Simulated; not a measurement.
Single-point calculation of C

- system: C (P6₃/mmc, 4 atoms in the cell)
- method: DFT, PBEsol, plane waves, PAW, no spin polarisation

The structure derives from an entry of the Crystallography Open Database. Figures and captions count atoms from 1; the log counts them from 0 in places.

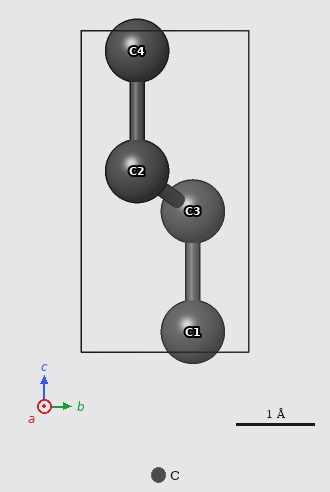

*The structure as given in the input (ball-and-stick view of the cell of the calculation, along the a axis; atoms are numbered from 1 in the order of the input).*

### Summary

- outcome: converged
- space group (tolerance 0.01 Å): P6₃/mmc (194)
- electrons treated: 16
- free energy: −986.5768 eV
- Fermi energy: 15.268 eV
- gap on the k-point mesh: 3.05 eV
- pressure: 0.01 GPa
- largest force (length of the vector): under 0.001 eV/Å
- hardware: 1 thread of AMD EPYC (Zen 3), 32 GiB of memory available, shared host
- wall time: 0.87 s
- peak memory: 0.33 GiB

### Notes

Settings noted for this run: scf.n_extra_bands set to 2; scf.occupations.width set to 0.3 (from 0.02). These settings are looser than, or depart from, a standard set-up, so the numbers are not reference values for this system.

### Input
```yaml
crystal:
  lattice:
    - [2.4988149609, 0.0, 0.0]
    - [-1.2494074804, 2.1640372355, 0.0]
    - [0.0, 0.0, 4.1608356717]
  atoms:
    - { symbol: C, position: [0.3333333333, 0.6666666667, 0.0628016595] }
    - { symbol: C, position: [0.6666666667, 0.3333333333, 0.5628016595] }
    - { symbol: C, position: [0.3333333333, 0.6666666667, 0.4371983405] }
    - { symbol: C, position: [0.6666666667, 0.3333333333, 0.9371983405] }
basis:
  ecutwfc: 420
kpoints:
  mp_grid: { grid: [12, 12, 6] }
hamiltonian:
  xc: pbesol
scf:
  occupations: { method: gaussian, width: 0.3 }
  n_extra_bands: 2
output:
  forces: true
  eigenvalues: true
  stress: true
```

Launched with:
```bash
dft run input.yaml --threads 1 --pin off --max-ram 2560MiB --backend cpu --events-out ev --progress --plain --runs-dir out
```

### Output
```
scf.n_extra_bands = 2 over 8 filled bands (N_el = 16.0): the run solves 10 bands
Engine: dft, x86_64-unknown-linux-gnu
Pseudopotentials: kind: paw
Pseudopotential: C, paw, valence charge 4, recommended cutoff 420 eV (normal), C.paw
Functional definition: PBEsol
  exchange = pbesol_x
  correlation = pbesol_c
Crystal: 4 atoms, lattice volume = 22.500 Å³
Basis set: ecut = 420 eV, 415 PW (Γ), exchange–correlation on 36×36×60 points (8 copies of the dense FFT grid, shifted against one another)
Bands: 10, of which v1, the nominal top of the filled ones, is band 8 counted from 1 (7 counted from 0)
Symmetry: 24 space group operations
Space group: P63/mmc (ITA 194), of the structure as read, at distance tolerance 2.8e-5 Å
k-points: 76 of 864
Non-local potential: C, projectors of the file, l = 0: 2, l = 1: 2, l = 2: 1
PAW form: soft (Blöchl's): semilocal exchange-correlation on the pseudo side does not see the compensation charge
PAW frozen core: C, regenerated for the run's functional, and the local potential with it (the file was generated under x = pbe(κ = 0.804, μ = 0.2195149727645171), c = pbe(β = 0.06672455060314922))
PAW one-centre angular grid: C, 110 points (default); XC on 64 Gauss nodes
Initial density: superposition of atomic densities (neutral atoms: chi_scale 0, normalization atom), corrected by the library's trained network
Initial wavefunctions: pseudopotential atomic-orbital guess
Functional: x = pbesol(κ = 0.804, μ = 0.12345679012345678), c = pbesol(β = 0.046)
SCF iter   1: F=—  HF=-986.581932 eV  |F-HF|=—  |Δ(HF+E_count)|=         —  Δρ=8.71e-3  dr2=1.23e-2  ethr=1.77e-3  ⟨swp⟩=4.9  Hψ=4198  notcnv=0
preconditioner: auto → none  [insulator: Δε(μ)=3.008 eV  Ē_g=15.739 eV  σ=0.300 eV  W_gap=1.00  n_scr=2 (ndim 8)  ℏωp=31.3 eV  f_vac=0.000  D(μ)=0.00/eV (n_scr^D=0)  ε∞_Penn≈5.0]
SCF iter   2: F=—  HF=-986.577323 eV  |F-HF|=—  |Δ(HF+E_count)|=   4.61e-3  Δρ=3.17e-3  dr2=1.51e-3  ethr=7.66e-5  ⟨swp⟩=1.9  Hψ=1891  notcnv=0
SCF iter   3: F=—  HF=-986.576806 eV  |F-HF|=—  |Δ(HF+E_count)|=   5.18e-4  Δρ=3.35e-4  dr2=6.53e-6  ethr=9.44e-6  ⟨swp⟩=2.7  Hψ=1444  notcnv=0
SCF iter   4: F=—  HF=-986.576805 eV  |F-HF|=—  |Δ(HF+E_count)|=   1.14e-6  Δρ=2.84e-5  dr2=8.32e-8  ethr=4.08e-8  ⟨swp⟩=1.4  Hψ=887  notcnv=0
iter 5 did not close the SCF: its close was put off for the readings that it lacked (scf_convergence_deferred on its scf_iter line)
SCF iter   5: F=-986.576805 eV  HF=-986.576805 eV  |F-HF|=3.86e-10  |Δ(HF+E_count)|=   1.76e-8  Δρ=7.95e-6  dr2=3.69e-9  ethr=5.20e-10  ⟨swp⟩=2.5  Hψ=1383  notcnv=0
SCF iter   6: F=-986.576805 eV  HF=-986.576805 eV  |F-HF|=7.28e-12  |Δ(HF+E_count)|=  5.99e-10  Δρ=6.08e-7  dr2=2.90e-11  ethr=2.31e-11  ⟨swp⟩=1.7  Hψ=2476  notcnv=0
SCF 1 converged in 6 iterations: F = -986.576805 eV  dr2 = 2.90e-11
  greatest PAW one-centre occupation: 0.644 electrons in one spin orbital (limit 2), on the C atom at site 3 (counted from 0), in its partial waves of l = 0
```

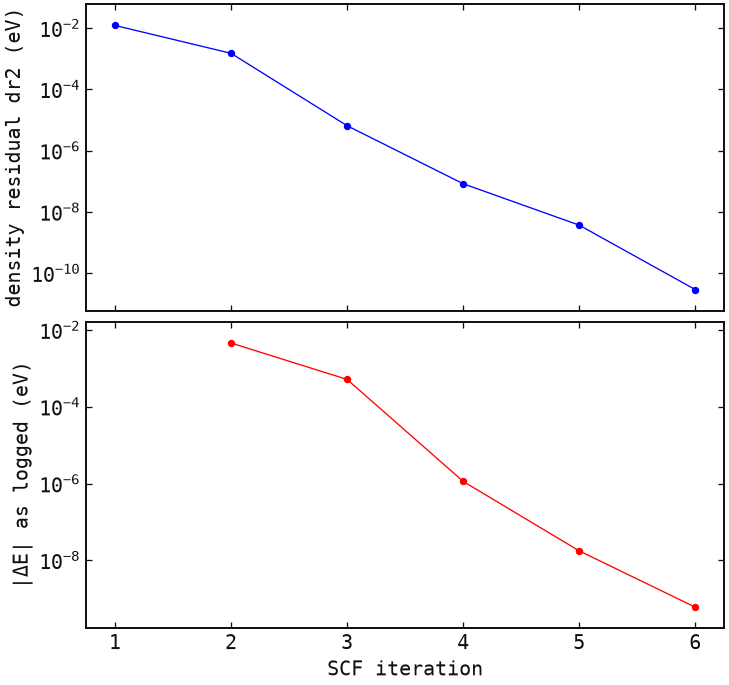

*Convergence of the self-consistent field: density residual dr2 and size of the energy change against the SCF iteration.*

The residual falls at every step.

```
SCF converged after 6 iterations
Free energy (F): -986.576805 eV
Harris-Foulkes:  -986.576805 eV  (|F-HF|=7.28e-12)
Internal energy: -986.576805 eV  (E = F + TS)
E sigma→0 (E₀):  -986.576805 eV
Fermi energy:    15.267581 eV
--- Per-component energies (eV) ---
  E_band       = 70.158876
  E_kinetic    = 369.059924
  E_local      = -243.889807  (includes V_loc(G=0)·N_el)
  E_nonlocal   = 107.050177
  E_hartree    = 53.249434
  E_xc         = -193.807008
  E_vxc        = -241.347437  (∫ρ·V_xc dr)
  E_paw        = -381.402724  (= ΣΔE_a)
  E_vpaw       = -27.212870  (= ΣTr[D̂ρ^β])
  E_aug_tail   = 0.000035  (compensation charges beyond the density's cutoff)
  E_ewald      = -696.921238
  E_core_change = 0.084402  (= ΣΔE_core)
  E_smearing   = -0.000000  (= −TS)
  E_closure    = -0.000000  (closes the sum)
  Σ components = -986.576805   (vs F -986.576805, Δ=0.00e0)
--- Forces (eV/Å), atoms counted from 1 ---
  atom   1  C      0.00000000    -0.00000000     0.00014731
  atom   2  C     -0.00000000     0.00000000     0.00014731
  atom   3  C      0.00000000    -0.00000000    -0.00014731
  atom   4  C     -0.00000000     0.00000000    -0.00014731
  max |Σ_I F_I| component: 3.08e-33 eV/Å
--- Stress (GPa, compression-positive) ---
        0.004334      -0.000000       0.000000
       -0.000000       0.004334       0.000000
        0.000000       0.000000       0.012543
  P = ⅓ Tr σ = 0.0071 GPa (0.071 kbar)
--- Band table (eV; the first three rows and the last of 76) ---
  k-point 0: bands = ["-8.2154", "-2.5449", "-0.1533", "10.6119", "10.6119", "13.2322", "13.7406", "13.7406", "18.6670", "18.6670"]
  k-point 1: bands = ["-8.0264", "-3.6954", "1.3187", "10.7606", "10.7606", "12.0116", "13.4101", "13.4101", "19.0255", "19.0255"]
  k-point 2: bands = ["-7.4615", "-5.2476", "3.8171", "9.4628", "11.1926", "11.1926", "12.6679", "12.6679", "19.8887", "19.8887"]
  k-point 75: bands = ["0.1079", "0.1079", "1.1352", "1.1352", "4.0213", "4.0213", "9.3723", "9.3723", "21.1478", "21.1478"]
```
